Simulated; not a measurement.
## Geometry relaxation of InP

InP (2 atoms in the cell), computed with DFT PBE, scalar-relativistic, plane waves, PAW, no spin polarisation.

The structure derives from an entry of the Crystallography Open Database. Figures and captions count atoms from 1; the log counts them from 0 in places.

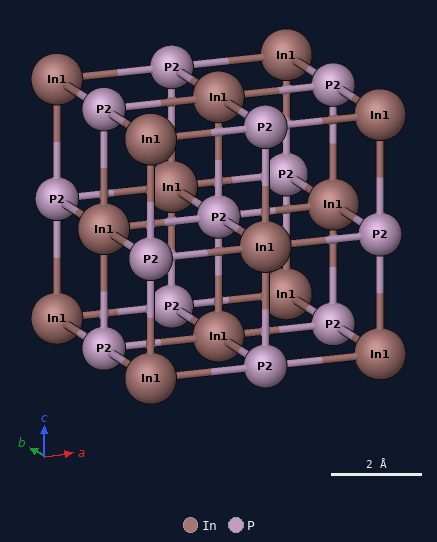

Fig. 1: The starting structure (ball-and-stick view of the cell 4 times as large as that of the calculation, set on its symmetry axes, seen slightly off an axis; atoms are numbered from 1 in the order of the input). An atom can appear more than once, as a periodic image.

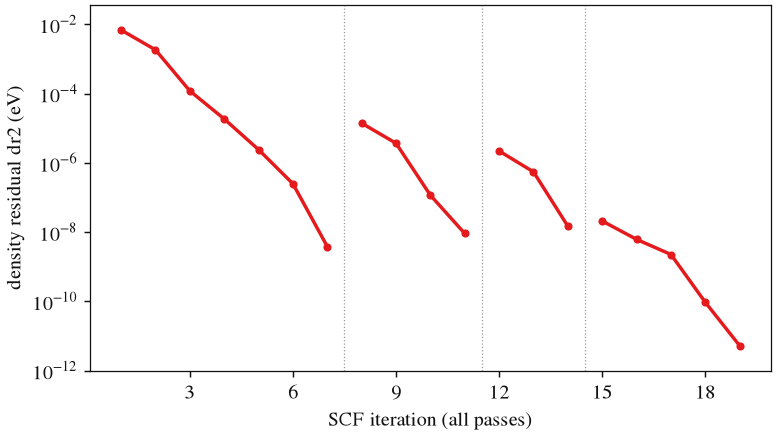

Fig. 2: Convergence of the self-consistent field: density residual dr2 against the SCF iteration. The dotted lines part the SCF passes of the relaxation: geometry steps, rejected trials and re-solves on a re-selected basis. The passes take 7, 4, 3 and 5 iterations.

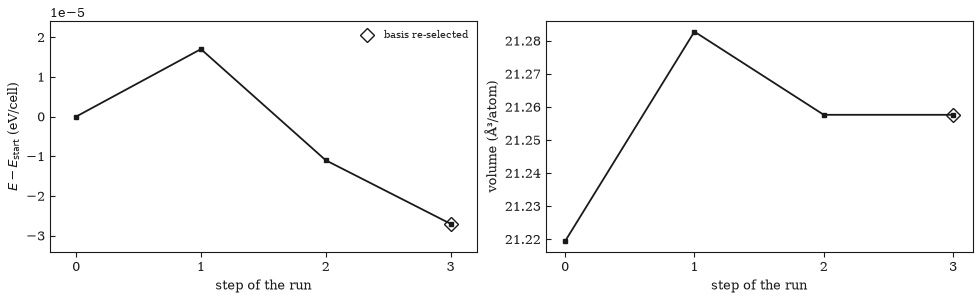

Fig. 3: Progress of the relaxation, step by step (the first geometry is step 0 here and step 1 in the log). The energy falls by next to nothing (0.0 meV per cell of the calculation) in 2 geometry steps. All forces vanish by symmetry, so only the cell relaxes. The pressure goes from 0.13 to 0.00 GPa. No atom moves by more than 0.005 Å relative to the cell. The volume changes by +0.2 %, with a = b = c 5.537 → 5.540 Å (+0.1 %). The space group stays Fm-3m (No. 225). A last SCF at the same geometry on a re-selected plane-wave basis shifts the energy by next to nothing (0.0 meV per cell of the calculation).

The input that produced these results follows, with the program's output.

### Input
```yaml
crystal:
  lattice:
    - [0.0, 2.7684979559, 2.7684979559]
    - [2.7684979559, 0.0, 2.7684979559]
    - [2.7684979559, 2.7684979559, 0.0]
  atoms:
    - { symbol: In, position: [0.0, 0.0, 0.0] }
    - { symbol: P, position: [0.5, 0.5, 0.5] }
basis:
  ecutwfc: 420
kpoints:
  mp_grid: { grid: [14, 14, 14] }
hamiltonian:
  xc: pbe
scf:
  occupations: { method: gaussian, width: 0.1 }
output:
  forces: true
  stress: true
  eigenvalues: true
relax:
  adjacent_minimum: "off"
  f_tol: 0.005
  max_steps: 80
  cell: { stress_tol: 0.05 }
```

Command:
```bash
dft run input.yaml --threads 4 --pin off --max-ram 10240MiB --backend cpu --events-out ev --progress --plain --runs-dir out
```

### Output
```
Engine: dft, aarch64-unknown-linux-gnu
Pseudopotentials: kind: paw
Pseudopotential: In, paw, valence charge 13, recommended cutoff 420 eV (normal), In.paw
Pseudopotential: P, paw, valence charge 5, recommended cutoff 420 eV (normal), P.paw
Functional definition: PBE
  parameter kappa = 0.804
  parameter beta = 0.06672455060314922
  exchange = pbe_x(kappa = kappa, mu = beta*pi^2/3)
  correlation = pbe_c(beta = beta)
Crystal: 2 atoms, lattice volume = 42.439 Å³
Basis set: ecut = 420 eV, 869 PW (Γ), exchange–correlation on 54×54×54 points (8 copies of the dense FFT grid, shifted against one another)
Bands: 13, of which v1, the nominal top of the filled ones, is band 9 counted from 1 (8 counted from 0)
Symmetry: 48 space group operations
Space group: Fm-3m (ITA 225), of the structure as read, at distance tolerance 3.5e-5 Å
k-points: 104 of 2744
Non-local potential: In, projectors of the file, l = 0: 2, l = 1: 2, l = 2: 2, l = 3: 2
Non-local potential: P, projectors of the file, l = 0: 2, l = 1: 2, l = 2: 2
PAW form: soft (Blöchl's): semilocal exchange-correlation on the pseudo side does not see the compensation charge
PAW one-centre angular grid: In, 590 points (default); XC on 64 Gauss nodes
PAW one-centre angular grid: P, 110 points (default); XC on 64 Gauss nodes
Initial density: superposition of atomic densities (neutral atoms: chi_scale 0, normalization atom), corrected by the library's trained network
Initial wavefunctions: pseudopotential atomic-orbital guess
Functional: x = pbe(κ = 0.804, μ = 0.2195149727645171), c = pbe(β = 0.06672455060314922)
SCF iter   1: F=—  HF=-6353.521857 eV  |F-HF|=—  |Δ(HF+E_count)|=         —  Δρ=2.77e-3  dr2=6.89e-3  ethr=1.77e-3  ⟨swp⟩=5.9  Hψ=8474  notcnv=0
preconditioner: auto → Kerker (q_TF=auto, 2.365 Å⁻¹)  [metal: Δε(μ)=0.022 eV  Ē_g=14.781 eV  σ=0.100 eV  W_gap=0.13  n_scr=14 (ndim 8)  ℏωp=24.2 eV  f_vac=0.000  D(μ)=1.28/eV (n_scr^D=14)]
SCF iter   2: F=—  HF=-6353.519402 eV  |F-HF|=—  |Δ(HF+E_count)|=   2.45e-3  Δρ=1.62e-3  dr2=1.84e-3  ethr=3.83e-5  ⟨swp⟩=2.3  Hψ=2912  notcnv=0
SCF iter   3: F=—  HF=-6353.518991 eV  |F-HF|=—  |Δ(HF+E_count)|=   4.10e-4  Δρ=4.98e-4  dr2=1.20e-4  ethr=1.02e-5  ⟨swp⟩=2.6  Hψ=2017  notcnv=0
SCF iter   4: F=—  HF=-6353.518987 eV  |F-HF|=—  |Δ(HF+E_count)|=   4.24e-6  Δρ=2.48e-4  dr2=1.86e-5  ethr=6.68e-7  ⟨swp⟩=2.4  Hψ=1958  notcnv=0
SCF iter   5: F=—  HF=-6353.518998 eV  |F-HF|=—  |Δ(HF+E_count)|=   1.12e-5  Δρ=8.07e-5  dr2=2.41e-6  ethr=1.03e-7  ⟨swp⟩=2.0  Hψ=2279  notcnv=0
SCF iter   6: F=—  HF=-6353.518998 eV  |F-HF|=—  |Δ(HF+E_count)|=   7.89e-8  Δρ=2.38e-5  dr2=2.49e-7  ethr=1.34e-8  ⟨swp⟩=2.3  Hψ=2340  notcnv=0
SCF iter   7: F=-6353.518998 eV  HF=-6353.518998 eV  |F-HF|=2.17e-9  |Δ(HF+E_count)|=   2.03e-8  Δρ=2.63e-6  dr2=3.83e-9  ethr=5.56e-10  ⟨swp⟩=6.3  Hψ=6653  notcnv=0
SCF 1 converged in 7 iterations: F = -6353.518998 eV  dr2 = 3.83e-9
  greatest PAW one-centre occupation: 0.982 electrons in one spin orbital (limit 2), on the In atom at site 0 (counted from 0), in its partial waves of l = 2
relax step   1: F+E_penalty+E_count = -6353.51899830 eV  Δ(F+E_penalty+E_count) = +0.000e0 eV  max|allowed force component| = 2.761e-30 eV/Å  Δτ_max = 0.0000 Å  P = +0.133 GPa  Ω = 42.439 Å³  (7 SCF iters, dr2 threshold 1.00e-7 eV, accepted)
Crystal: 2 atoms, lattice volume = 42.566 Å³
Initial density: handed on by an earlier stage of this run
Initial wavefunctions: those handed on with the density
iter 1 solved again at ethr=8.45e-8 eV; its pass at ethr=3.10e-3 eV (dr2=1.52e-5 eV) is discarded
SCF iter   1: F=—  HF=-6353.518984 eV  |F-HF|=—  |Δ(HF+E_count)|=         —  Δρ=1.34e-4  dr2=1.40e-5  ethr=8.45e-8  ⟨swp⟩=2.9  Hψ=9318  notcnv=0
preconditioner: auto → Kerker (q_TF=auto, 2.364 Å⁻¹)  [metal: Δε(μ)=0.022 eV  Ē_g=14.735 eV  σ=0.100 eV  W_gap=0.12  n_scr=14 (ndim 8)  ℏωp=24.1 eV  f_vac=0.000  D(μ)=1.31/eV (n_scr^D=14)]
SCF iter   2: F=—  HF=-6353.518982 eV  |F-HF|=—  |Δ(HF+E_count)|=   2.13e-6  Δρ=7.22e-5  dr2=3.68e-6  ethr=7.76e-8  ⟨swp⟩=1.1  Hψ=1363  notcnv=0
SCF iter   3: F=—  HF=-6353.518981 eV  |F-HF|=—  |Δ(HF+E_count)|=   6.67e-7  Δρ=1.56e-5  dr2=1.16e-7  ethr=2.04e-8  ⟨swp⟩=2.0  Hψ=1622  notcnv=0
SCF iter   4: F=-6353.518981 eV  HF=-6353.518981 eV  |F-HF|=5.25e-9  |Δ(HF+E_count)|=   6.29e-8  Δρ=4.08e-6  dr2=9.11e-9  ethr=2.45e-10  ⟨swp⟩=6.6  Hψ=6348  notcnv=0
SCF 2 converged in 4 iterations: F = -6353.518981 eV  dr2 = 9.11e-9
relax step   2: F+E_penalty+E_count = -6353.51898127 eV  Δ(F+E_penalty+E_count) = +1.703e-5 eV  max|allowed force component| = 2.958e-31 eV/Å  Δτ_max = 0.0000 Å  P = -0.087 GPa  Ω = 42.566 Å³  energy of the carried Pulay correction = -3.492e-5 eV  (4 SCF iters, dr2 threshold 4.40e-8 eV, accepted)
Crystal: 2 atoms, lattice volume = 42.515 Å³
iter 1 solved again at ethr=1.31e-8 eV; its pass at ethr=3.10e-3 eV (dr2=2.35e-6 eV) is discarded
SCF iter   1: F=—  HF=-6353.519008 eV  |F-HF|=—  |Δ(HF+E_count)|=         —  Δρ=5.27e-5  dr2=2.20e-6  ethr=1.31e-8  ⟨swp⟩=2.9  Hψ=9320  notcnv=0
preconditioner: auto → Kerker (q_TF=auto, 2.364 Å⁻¹)  [metal: Δε(μ)=0.019 eV  Ē_g=14.739 eV  σ=0.100 eV  W_gap=0.11  n_scr=14 (ndim 8)  ℏωp=24.2 eV  f_vac=0.000  D(μ)=1.31/eV (n_scr^D=14)]
SCF iter   2: F=—  HF=-6353.519009 eV  |F-HF|=—  |Δ(HF+E_count)|=   4.38e-7  Δρ=2.77e-5  dr2=5.48e-7  ethr=1.22e-8  ⟨swp⟩=1.1  Hψ=1365  notcnv=0
SCF iter   3: F=-6353.519009 eV  HF=-6353.519009 eV  |F-HF|=2.68e-9  |Δ(HF+E_count)|=   1.28e-7  Δρ=5.56e-6  dr2=1.48e-8  ethr=1.05e-10  ⟨swp⟩=5.3  Hψ=7307  notcnv=0
SCF 3 converged in 3 iterations: F = -6353.519009 eV  dr2 = 1.48e-8
relax step   3: F+E_penalty+E_count = -6353.51900879 eV  Δ(F+E_penalty+E_count) = -2.753e-5 eV  max|allowed force component| = 1.381e-30 eV/Å  Δτ_max = 0.0000 Å  P = -0.000 GPa  Ω = 42.515 Å³  energy of the carried Pulay correction = -2.108e-5 eV  (3 SCF iters, dr2 threshold 1.89e-8 eV, accepted)
Initial wavefunctions: pseudopotential atomic-orbital guess (no wavefunctions were taken with the density)
iter 1 solved again at ethr=7.09e-7 eV; its pass at ethr=3.10e-3 eV (dr2=1.28e-4 eV) is discarded
SCF iter   1: F=—  HF=-6353.519025 eV  |F-HF|=—  |Δ(HF+E_count)|=         —  Δρ=7.48e-6  dr2=2.09e-8  ethr=7.09e-7  ⟨swp⟩=3.0  Hψ=11765  notcnv=0
eigensolver tolerance schedule: the retry pair's looser diagonalisation over-reported the residual by 6119.83 of it (diagonalisation noise at an unbounded share of the residual, at the tolerance the schedule requests for it); recorded, not acted on — ethr = c·dr2/N_el stays at c = 1.0e-1
preconditioner: auto → Kerker (q_TF=auto, 2.364 Å⁻¹)  [metal: Δε(μ)=0.020 eV  Ē_g=14.739 eV  σ=0.100 eV  W_gap=0.11  n_scr=14 (ndim 8)  ℏωp=24.2 eV  f_vac=0.000  D(μ)=1.31/eV (n_scr^D=14)]
SCF iter   2: F=—  HF=-6353.519025 eV  |F-HF|=—  |Δ(HF+E_count)|=   4.75e-7  Δρ=4.00e-6  dr2=6.15e-9  ethr=1.16e-10  ⟨swp⟩=3.8  Hψ=3209  notcnv=0
SCF iter   3: F=—  HF=-6353.519025 eV  |F-HF|=—  |Δ(HF+E_count)|=   1.94e-9  Δρ=2.25e-6  dr2=2.25e-9  ethr=3.42e-11  ⟨swp⟩=1.7  Hψ=1555  notcnv=0
SCF iter   4: F=—  HF=-6353.519025 eV  |F-HF|=—  |Δ(HF+E_count)|=   1.57e-9  Δρ=6.15e-7  dr2=9.35e-11  ethr=1.25e-11  ⟨swp⟩=2.0  Hψ=1866  notcnv=0
SCF iter   5: F=-6353.519025 eV  HF=-6353.519025 eV  |F-HF|=2.73e-12  |Δ(HF+E_count)|=  2.00e-11  Δρ=1.00e-7  dr2=5.21e-12  ethr=1.00e-12  ⟨swp⟩=7.6  Hψ=7295  notcnv=0
SCF 4 converged in 5 iterations: F = -6353.519025 eV  dr2 = 5.21e-12
relax step   4: F+E_penalty+E_count = -6353.51902542 eV  Δ(F+E_penalty+E_count) = -1.663e-5 eV  max|allowed force component| = 1.134e-30 eV/Å  Δτ_max = 0.0000 Å  P = -0.000 GPa  Ω = 42.515 Å³  stress off target by 6.93e-5 GPa  SCF on the basis re-selected at this cell (its energy is not comparable with the rows above)  (5 SCF iters)
basis re-selected at this cell: Δ(F+E_penalty+E_count) = -1.663e-5 eV, ΔP = +0.000 GPa vs the last step (what re-selecting the basis moved, of the pressure what is left beyond the Pulay correction that the steps carried, after the strain that the cell walked since its last selection, with what the two solves' SCF thresholds leave and, on support functions, any second-order correction that the steps lacked; it is no measure of the basis error at this ecutwfc). This SCF's stress stands 6.93e-5 GPa from its target on what of the cell is left free (relax.cell.stress_tol is 5.00e-2 GPa) and its largest allowed force component is 1.13e-30 eV/Å (relax.f_tol is 5.00e-3 eV/Å): within both
SCF converged after 5 iterations
Free energy (F): -6353.519025 eV
Harris-Foulkes:  -6353.519025 eV  (|F-HF|=2.73e-12)
Internal energy: -6353.512499 eV  (E = F + TS)
E sigma→0 (E₀):  -6353.515762 eV
Entropy (-TS):   -0.006526 eV (-3.263 meV/atom)
Fermi energy:    9.132857 eV
--- Per-component energies (eV) ---
  E_band       = -13.846838
  E_kinetic    = 311.792997
  E_local      = -1195.650343  (includes V_loc(G=0)·N_el)
  E_nonlocal   = 401.553312
  E_hartree    = 469.734129
  E_xc         = -276.125377
  E_vxc        = -159.295664  (∫ρ·V_xc dr)
  E_paw        = -4724.833016  (= ΣΔE_a)
  E_vpaw       = -311.715341  (= ΣTr[D̂ρ^β])
  E_aug_tail   = 0.000029  (compensation charges beyond the density's cutoff)
  E_ewald      = -1339.984230
  E_smearing   = -0.006526  (= −TS)
  E_closure    = -0.000000  (closes the sum)
  Σ components = -6353.519025   (vs F -6353.519025, Δ=0.00e0)
--- Forces (eV/Å), atoms counted from 1 ---
  atom   1  In     0.00000000    -0.00000000    -0.00000000
  atom   2  P      0.00000000     0.00000000    -0.00000000
  max |Σ_I F_I| component: 2.20e-30 eV/Å
--- Stress (GPa, compression-positive) ---
       -0.000069      -0.000000      -0.000000
       -0.000000      -0.000069      -0.000000
        0.000000       0.000000      -0.000069
  P = ⅓ Tr σ = -0.0001 GPa (-0.001 kbar)
--- Band table (eV; the first three rows and the last of 104) ---
  k-point 0: bands = ["-5.0395", "-5.0395", "-5.0200", "-5.0200", "-5.0200", "-2.8326", "8.8864", "8.8864", "8.8864", "9.6835", "16.2507", "16.2507", "16.2507"]
  k-point 1: bands = ["-5.0417", "-5.0417", "-5.0201", "-5.0169", "-5.0169", "-2.7691", "8.0566", "8.8966", "8.8966", "10.4202", "15.8053", "16.2021", "16.2021"]
  k-point 2: bands = ["-5.0496", "-5.0496", "-5.0207", "-5.0063", "-5.0063", "-2.5805", "6.8944", "8.9293", "8.9293", "11.2672", "15.1441", "15.5468", "15.5468"]
  k-point 103: bands = ["-5.2708", "-5.0402", "-5.0140", "-4.9770", "-4.9076", "0.3687", "4.5198", "5.0388", "5.5840", "11.1838", "14.1511", "15.2526", "16.5265"]
--- Relaxed structure (3 steps of the walk, 3 accepted, 1 SCFs on fresh bases) ---
  F+E_penalty+E_count = -6353.51902542 eV   max|allowed force component| = 1.134e-30 eV/Å   (the final SCF, on the basis selected at the relaxed cell)
  cell:  # Å, volume = 42.5153 Å³
    - [-3.805605987068894e-34, 2.7701604161925295, 2.7701604161925295]
    - [2.7701604161925295, 1.4330733842518812e-35, 2.7701604161925295]
    - [2.7701604161925295, 2.7701604161925295, 5.222756333717979e-34]
  atoms:
    - { symbol: In, position: [3.821367877613089e-38, -3.821367877613089e-38, -3.821367877637804e-38] }
    - { symbol: P, position: [0.5, 0.5, 0.5] }
```

### Trajectory as extended XYZ (Å, eV, eV/Å), 4 frames, from step=1 to step=4
```
2
Lattice="0.0000 2.7685 2.7685 2.7685 0.0000 2.7685 2.7685 2.7685 0.0000" Properties=species:S:1:pos:R:3:forces:R:3 step=1 energy=-6353.51900 pressure_GPa=0.13
In    0.0000    0.0000    0.0000    0.0000   0.0000   0.0000
P     2.7685    2.7685    2.7685    0.0000   0.0000   0.0000
2
Lattice="0.0000 2.7713 2.7713 2.7713 0.0000 2.7713 2.7713 2.7713 0.0000" Properties=species:S:1:pos:R:3:forces:R:3 step=2 energy=-6353.51898 pressure_GPa=-0.09
In    0.0000    0.0000    0.0000    0.0000   0.0000   0.0000
P     2.7713    2.7713    2.7713    0.0000   0.0000   0.0000
2
Lattice="0.0000 2.7702 2.7702 2.7702 0.0000 2.7702 2.7702 2.7702 0.0000" Properties=species:S:1:pos:R:3:forces:R:3 step=3 energy=-6353.51901 pressure_GPa=-0.00
In    0.0000    0.0000    0.0000    0.0000   0.0000   0.0000
P     2.7702    2.7702    2.7702    0.0000   0.0000   0.0000
2
Lattice="0.0000 2.7702 2.7702 2.7702 0.0000 2.7702 2.7702 2.7702 0.0000" Properties=species:S:1:pos:R:3:forces:R:3 step=4 energy=-6353.51902 pressure_GPa=-0.00
In    0.0000    0.0000    0.0000    0.0000   0.0000   0.0000
P     2.7702    2.7702    2.7702    0.0000   0.0000   0.0000
```

### Key numbers

| quantity | value |
| --- | --- |
| outcome | converged |
| space group (tolerance 0.01 Å) | Fm-3m (225) |
| electrons treated | 18 |
| free energy | −6353.5190 eV |
| Fermi energy | 9.133 eV |
| gap on the k-point mesh | none (metallic) |
| pressure | 0.00 GPa |
| final volume | 42.52 Å³ |
| largest force (length of the vector) at the end | under 0.001 eV/Å |
| final cell | a = 3.918 Å, b = 3.918 Å, c = 3.918 Å, α = 60.00°, β = 60.00°, γ = 60.00° |
| hardware | 4 threads of Arm Neoverse V2, 24 GiB of memory available, shared host |
| wall time | 3.2 s (CPU time 12 s) |
| peak memory | 0.38 GiB |
